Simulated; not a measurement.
**Au2S: band-structure calculation (part 2 of 2)**

The same run, continued: Au2S (6 atoms in the cell); DFT, HSE06, plane waves, PAW, no spin polarisation; cutoff 420 eV, 4×4×4 k-mesh, fixed occupations. The structure derives from an entry of the Crystallography Open Database. The geometry comes from this level: r2SCAN (a point of a series of strains). It belongs to a series of runs on one base structure; here: hydrostatic strain -0.7%.

Geometry of the input (Å; fractional positions):
```
5.2450  0.0000  0.0000
0.0000  5.2450  0.0000
0.0000  0.0000  5.2450
S  0.0000  0.0000  0.0000
S  0.5000  0.5000  0.5000
Au 0.2500  0.2500  0.2500
Au 0.2500  0.7500  0.7500
Au 0.7500  0.7500  0.2500
Au 0.7500  0.2500  0.7500
```

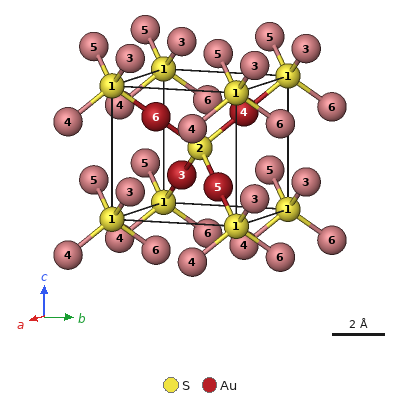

Figure 1. The structure (ball-and-stick view of the cell of the calculation, seen slightly off an axis; neighbours outside the cell are drawn fainter; atoms are numbered from 1 in the order of the input). An atom can appear more than once, as a periodic image.

Output, continued
```
  k-point 1: bands = ["-99.6200", "-99.6200", "-99.6200", "-99.6200", "-50.1707", "-50.1649", "-50.1638", "-50.1638", "-49.6806", "-49.6802", "-49.6779", "-49.6769", "-49.6769", "-49.6755", "-49.6748", "-49.6748", "-6.7332", "-5.6310", "1.3510", "1.3510", "1.6521", "3.8528", "3.8528", "3.9709", "4.6202", "4.6820", "4.7232", "5.3309", "5.3309", "5.3736", "5.5136", "5.6385", "5.6649", "5.7087", "5.7250", "5.7250", "6.1070", "6.2302", "6.2302", "6.8780", "6.8780", "7.3686", "8.4573", "8.4573", "12.1091", "12.5935", "13.1674", "15.2284", "15.2284"]
  k-point 2: bands = ["-99.6200", "-99.6200", "-99.6200", "-99.6200", "-50.1678", "-50.1678", "-50.1638", "-50.1638", "-49.6793", "-49.6793", "-49.6779", "-49.6779", "-49.6765", "-49.6765", "-49.6752", "-49.6752", "-6.2289", "-6.2289", "1.6009", "1.6009", "2.7855", "2.7855", "3.2549", "3.2549", "4.9501", "4.9501", "5.0344", "5.0344", "5.3978", "5.3978", "5.4575", "5.4575", "5.7351", "5.7351", "5.8417", "5.8417", "6.0423", "6.0423", "6.1355", "6.1355", "7.7619", "7.7619", "8.1381", "8.1381", "13.8573", "13.8573", "14.0620", "14.0620", "14.5446"]
  k-point 9: bands = ["-99.6200", "-99.6200", "-99.6200", "-99.6200", "-50.1719", "-50.1636", "-50.1636", "-50.1636", "-49.6809", "-49.6809", "-49.6809", "-49.6750", "-49.6750", "-49.6750", "-49.6749", "-49.6749", "-6.7943", "-5.4146", "1.2501", "1.2501", "1.2501", "4.6571", "4.6571", "4.6598", "4.6598", "4.6598", "4.9269", "4.9269", "4.9269", "5.4367", "5.4367", "5.4367", "5.5107", "5.5107", "5.5107", "5.8111", "5.8111", "5.8111", "6.2455", "6.2455", "7.4138", "7.7416", "7.7416", "7.7416", "13.0337", "13.0337", "13.0337", "15.3402", "15.5541"]
```

File bands.tsv
```
# k_distance	band_0	band_1	band_2	band_3	band_4	band_5	band_6	band_7	band_8	band_9	band_10	band_11	band_12	band_13	band_14	band_15	band_16	band_17	band_18	band_19	band_20	band_21	band_22	band_23	band_24	band_25	band_26	band_27	band_28	band_29	band_30	band_31	band_32	band_33	band_34	band_35	band_36	band_37	band_38	band_39	band_40	band_41	band_42	band_43	band_44	band_45	band_46	band_47	band_48
# fermi_ev = 8.587357
# lock_threshold_ev = 1e-6
# [0, 0, 0] at k_distance = 0.000000
# [0, 0.5, 0] at k_distance = 0.598971
# [0.5, 0.5, 0] at k_distance = 1.197943
# [0.5, 0.5, 0.5] at k_distance = 1.796914
# levels_relative_to = fermi_ev
# free_energy_ev = -54414.870957
# largest_residual_norms_ev = 1.782e-5 1.773e-5 1.769e-5 1.667e-5 7.274e-5 7.292e-5 7.244e-5 7.249e-5 6.102e-5 6.109e-5 7.159e-5 7.963e-5 8.523e-5 8.925e-5 8.942e-5 8.947e-5 2.783e-4 2.791e-4 5.579e-4 1.030e-3 1.173e-3 1.189e-3 1.460e-3 1.469e-3 1.016e-3 1.496e-3 1.608e-3 1.609e-3 8.809e-4 8.818e-4 2.538e-3 2.560e-3 1.961e-3 2.000e-3 1.886e-3 1.887e-3 1.738e-3 1.738e-3 1.578e-3 1.580e-3 1.307e-3 1.054e-3 2.096e-3 2.112e-3 1.447e-3 1.520e-3 1.439e-3 1.352e-3 1.329e-3
0.000000	-108.207398	-108.207336	-108.207336	-108.207336	-58.759326	-58.751150	-58.751150	-58.751150	-58.268487	-58.268487	-58.264589	-58.264589	-58.264589	-58.261873	-58.261873	-58.261873	-15.510407	-13.928640	-7.416622	-7.416622	-7.416622	-4.140845	-4.118528	-4.118528	-3.997404	-3.997404	-3.997404	-3.020432	-3.020432	-3.020432	-2.987637	-2.987637	-2.885746	-2.885746	-2.885746	-2.860735	-2.860735	-2.860735	-2.277972	-2.277972	-2.277972	0.000000	0.000000	0.000000	2.792388	2.792388	3.341643	7.889733	7.889733
0.598971	-108.207370	-108.207370	-108.207351	-108.207351	-58.755149	-58.755149	-58.751158	-58.751158	-58.266610	-58.266610	-58.265286	-58.265286	-58.263875	-58.263875	-58.262516	-58.262516	-14.816222	-14.816222	-6.986476	-6.986476	-5.801890	-5.801890	-5.332480	-5.332480	-3.637271	-3.637271	-3.552954	-3.552954	-3.189540	-3.189540	-3.129850	-3.129850	-2.852275	-2.852275	-2.745628	-2.745628	-2.545095	-2.545095	-2.451880	-2.451880	-0.825480	-0.825480	-0.449260	-0.449260	5.269906	5.269906	5.474608	5.474608	5.957232
1.197943	-108.207362	-108.207362	-108.207360	-108.207360	-58.755117	-58.755117	-58.751101	-58.751101	-58.266832	-58.266832	-58.265187	-58.265187	-58.263916	-58.263916	-58.262305	-58.262305	-14.793391	-14.793391	-7.165069	-7.165069	-5.824906	-5.824906	-5.047985	-5.047985	-3.537912	-3.537912	-3.494034	-3.494034	-3.469115	-3.469115	-3.147441	-3.147441	-2.962462	-2.962462	-2.675135	-2.675135	-2.674504	-2.674504	-1.973812	-1.973812	-0.828292	-0.828292	-0.660496	-0.660496	3.479928	3.479928	5.155994	5.155994	7.268258
1.796914	-108.207378	-108.207378	-108.207378	-108.207368	-58.759276	-58.751006	-58.751006	-58.751006	-58.268238	-58.268238	-58.268238	-58.262372	-58.262372	-58.262372	-58.262242	-58.262242	-15.381634	-14.001908	-7.337268	-7.337268	-7.337268	-3.930285	-3.930285	-3.927606	-3.927606	-3.927606	-3.660449	-3.660449	-3.660449	-3.150617	-3.150617	-3.150617	-3.076614	-3.076614	-3.076614	-2.776236	-2.776236	-2.776236	-2.341885	-2.341885	-1.173595	-0.845732	-0.845732	-0.845732	4.446358	4.446358	4.446358	6.752893	6.966725
```

File rho_z.tsv
```
# z_ang	rho[e/angstrom^3]
# format = dft-planar-average/11
# lattice	5.244979561	0.000000000	0.000000000
# lattice	0.000000000	5.244979561	0.000000000
# lattice	0.000000000	0.000000000	5.244979561
# sites	6
# site	16	0.000000000	0.000000000	0.000000000
# site	16	2.622489781	2.622489781	2.622489781
# site	79	1.311244890	1.311244890	1.311244890
# site	79	1.311244890	3.933734671	3.933734671
# site	79	3.933734671	3.933734671	1.311244890
# site	79	3.933734671	1.311244890	3.933734671
0.000000	2.100666e-1
0.145694	2.188902e-1
0.291388	2.455522e-1
0.437082	2.963372e-1
0.582776	4.016481e-1
0.728469	5.747852e-1
0.874163	7.938525e-1
1.019857	1.020855e0
1.165551	1.198417e0
1.311245	1.267272e0
1.456939	1.198417e0
1.602633	1.020855e0
1.748327	7.938525e-1
1.894020	5.747852e-1
2.039714	4.016481e-1
2.185408	2.963372e-1
2.331102	2.455522e-1
2.476796	2.188902e-1
2.622490	2.100666e-1
2.768184	2.188902e-1
2.913878	2.455522e-1
3.059571	2.963372e-1
3.205265	4.016481e-1
3.350959	5.747852e-1
3.496653	7.938525e-1
3.642347	1.020855e0
3.788041	1.198417e0
3.933735	1.267272e0
4.079429	1.198417e0
4.225122	1.020855e0
4.370816	7.938525e-1
4.516510	5.747852e-1
4.662204	4.016481e-1
4.807898	2.963372e-1
4.953592	2.455522e-1
5.099286	2.188902e-1
```

File v_z.tsv
```
# z_ang	v_es[eV]	v_tot[eV]
# format = dft-planar-average/11
# xc	hse06
# density_cutoff_ev	1680
# datasets	S=:simpson_from_first_knot:soft:fock:shift=0	Au=:simpson_from_first_knot:soft:fock:shift=0
# lattice	5.244979561	0.000000000	0.000000000
# lattice	0.000000000	5.244979561	0.000000000
# lattice	0.000000000	0.000000000	5.244979561
# sites	6
# site	16	0.000000000	0.000000000	0.000000000
# site	16	2.622489781	2.622489781	2.622489781
# site	79	1.311244890	1.311244890	1.311244890
# site	79	1.311244890	3.933734671	3.933734671
# site	79	3.933734671	3.933734671	1.311244890
# site	79	3.933734671	1.311244890	3.933734671
0.000000	9.430449e0	2.118429e0
0.145694	9.342678e0	2.009888e0
0.291388	9.057533e0	1.634211e0
0.437082	8.414665e0	7.836291e-1
0.582776	7.371323e0	-5.810494e-1
0.728469	6.139436e0	-2.179272e0
0.874163	4.936184e0	-3.727698e0
1.019857	3.964154e0	-4.981311e0
1.165551	3.372782e0	-5.755906e0
1.311245	3.180870e0	-6.011683e0
1.456939	3.372782e0	-5.755906e0
1.602633	3.964154e0	-4.981311e0
1.748327	4.936184e0	-3.727698e0
1.894020	6.139436e0	-2.179272e0
2.039714	7.371323e0	-5.810494e-1
2.185408	8.414665e0	7.836291e-1
2.331102	9.057533e0	1.634211e0
2.476796	9.342678e0	2.009888e0
2.622490	9.430449e0	2.118429e0
2.768184	9.342678e0	2.009888e0
2.913878	9.057533e0	1.634211e0
3.059571	8.414665e0	7.836291e-1
3.205265	7.371323e0	-5.810494e-1
3.350959	6.139436e0	-2.179272e0
3.496653	4.936184e0	-3.727698e0
3.642347	3.964154e0	-4.981311e0
3.788041	3.372782e0	-5.755906e0
3.933735	3.180870e0	-6.011683e0
4.079429	3.372782e0	-5.755906e0
4.225122	3.964154e0	-4.981311e0
4.370816	4.936184e0	-3.727698e0
4.516510	6.139436e0	-2.179272e0
4.662204	7.371323e0	-5.810494e-1
4.807898	8.414665e0	7.836291e-1
4.953592	9.057533e0	1.634211e0
5.099286	9.342678e0	2.009888e0
```

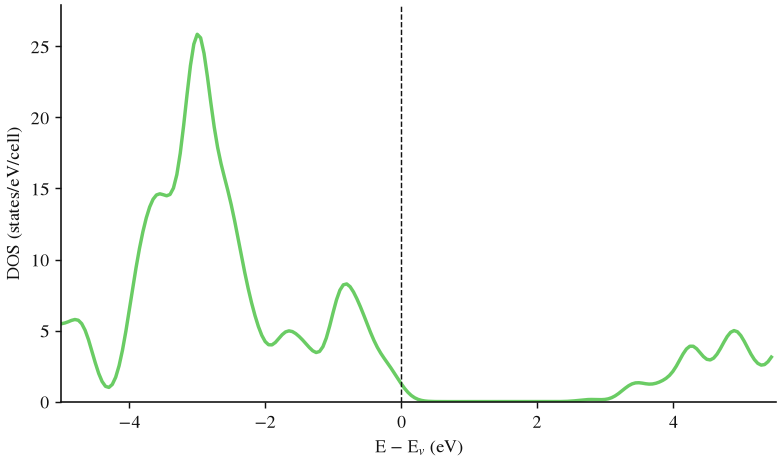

Figure 2. Density of states (the curve is built from the levels of the k mesh with Gaussians 0.4 eV wide, which also blur the band edges), with energies from the valence-band top. There is a gap of 2.79 eV on the k-point mesh. Small ripples come from the finite k-point mesh.

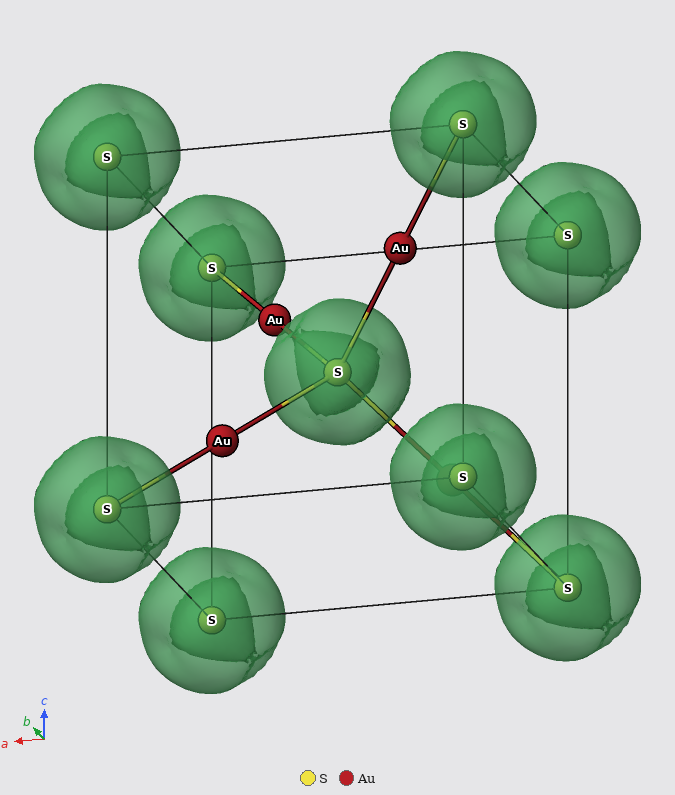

Figure 3. Isosurface of the ELF at 0.7 (green), seen at an oblique angle. Core shells and regions of very low density are left out. Sticks mark near contacts. The outline is the cell set on symmetry axes. Along the contacts the grid gives the following. Au–S (2.27 Å): the ELF is about 0.40 at the midpoint. The fields are those of the smooth PAW valence density.

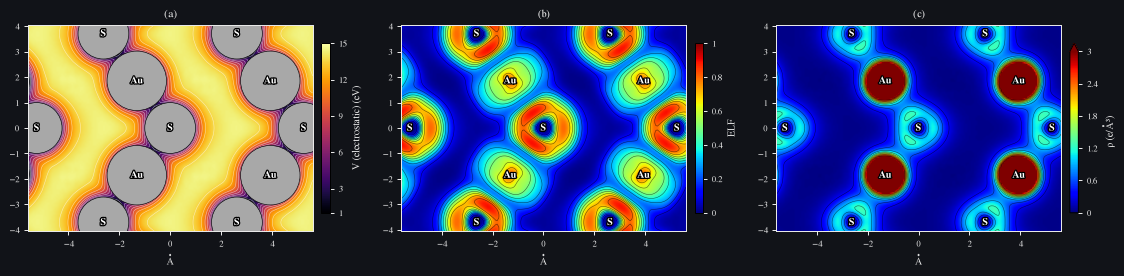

Figure 4. (a) electrostatic potential (local pseudopotential plus Hartree) felt by an electron; (b) ELF; (c) valence pseudo-density on the (011) plane of the conventional cell. Grey discs, where drawn, cover atomic cores. Au–S (2.27 Å): the density is about 0.81 e/Å³ at the midpoint; the ELF is about 0.40 at the midpoint. Away from the nuclei the density in this plane falls to 0.007 e/Å³ at its lowest. The strong features right at Au lie inside the PAW spheres (semicore, d or f shells) and say nothing about bonding. Outside the cores the potential energy rises away from the atoms and is highest about 2.2 Å from the nearest atoms; outside the discs it spans about 13 eV, and its zero is arbitrary.

A run of the HSE06 single point behind this (6 atoms in its input) needed 1.8 min (wall time) on 4 threads of Arm Neoverse N1, with a peak memory of 2.1 GiB. The command was `dft run input.yaml --threads 4 --pin off --max-ram 4608MiB --backend cpu --events-out ev --progress --plain --runs-dir out`. The host was shared, so the time is rough. The program was a development build.
